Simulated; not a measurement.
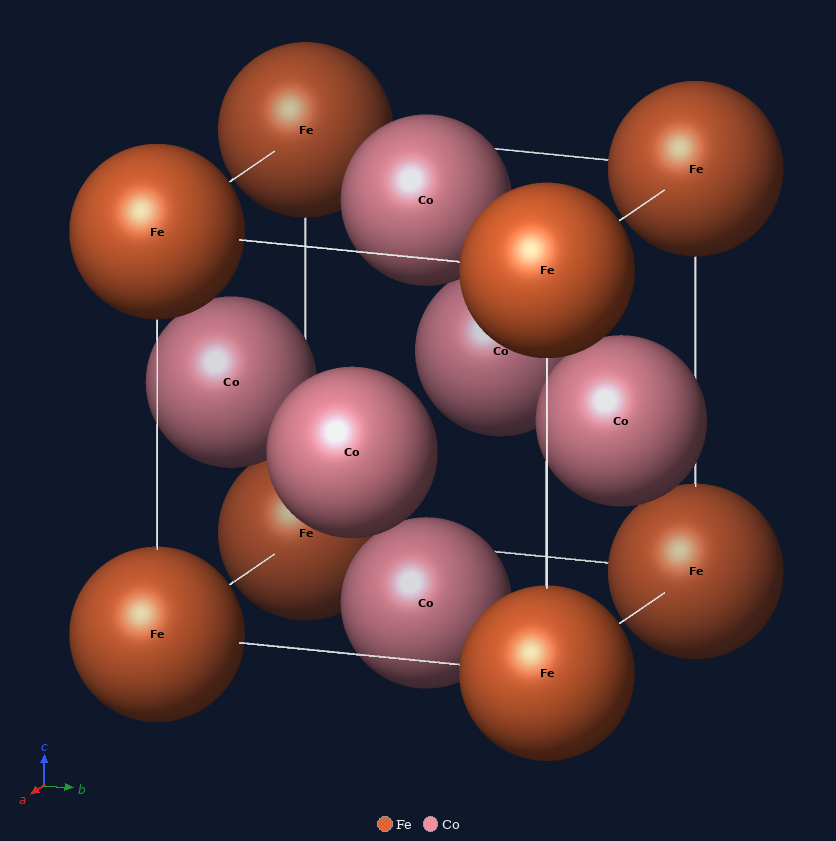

An orthographic spheres-only view of the structure, slightly off an axis. The frame is the simulation cell; atoms at its boundary are shown with their periodic copies.

```yaml
crystal:
  lattice:
    - [3.54505, 0.00000, 0.00000]
    - [0.00000, 3.54505, 0.00000]
    - [0.00000, 0.00000, 3.54505]
  atoms:
    - { symbol: Fe, position: [0.00000, 0.00000, 0.00000] }
    - { symbol: Co, position: [0.50000, 0.50000, 0.00000] }
    - { symbol: Co, position: [0.50000, 0.00000, 0.50000] }
    - { symbol: Co, position: [0.00000, 0.50000, 0.50000] }
```

Setup: DFT PBE, scalar-relativistic, plane waves, PAW; wavefunction cutoff 420 eV, k-point mesh 12×12×12, Gaussian smearing of 0.1 eV, collinear spins. The state is ferromagnetic.

Q: How are the electrons shared out in a Bader analysis?

A: Fe +0.23 e; Co -0.08 e. Little charge moves, as in a metallic or covalent solid.

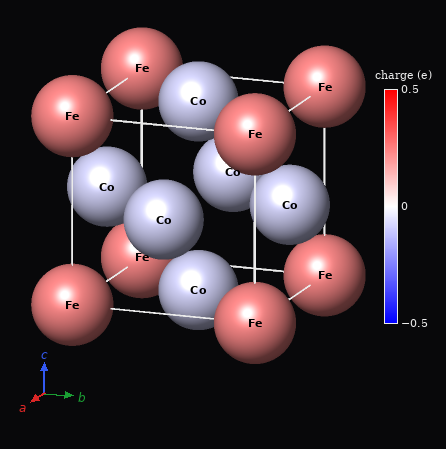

The atoms coloured by those charges.

The initial geometry was a structure listed in the Materials Project. Earlier steps of the study may have refined or changed the cell and positions. It was run through an electronic-structure code as a DFT input.

A run of the calculation behind this (4 atoms in its input, 2 SCF iterations) took 42 s of wall time on one thread of Intel Xeon Platinum 8488C (Sapphire Rapids), with a peak memory of 0.66 GiB. The command was `dft run input.yaml --threads 1 --pin off --max-ram 2560MiB --backend cpu --events-out ev --progress --plain --runs-dir out`. The host was shared, so the time is rough. The program was a development build.
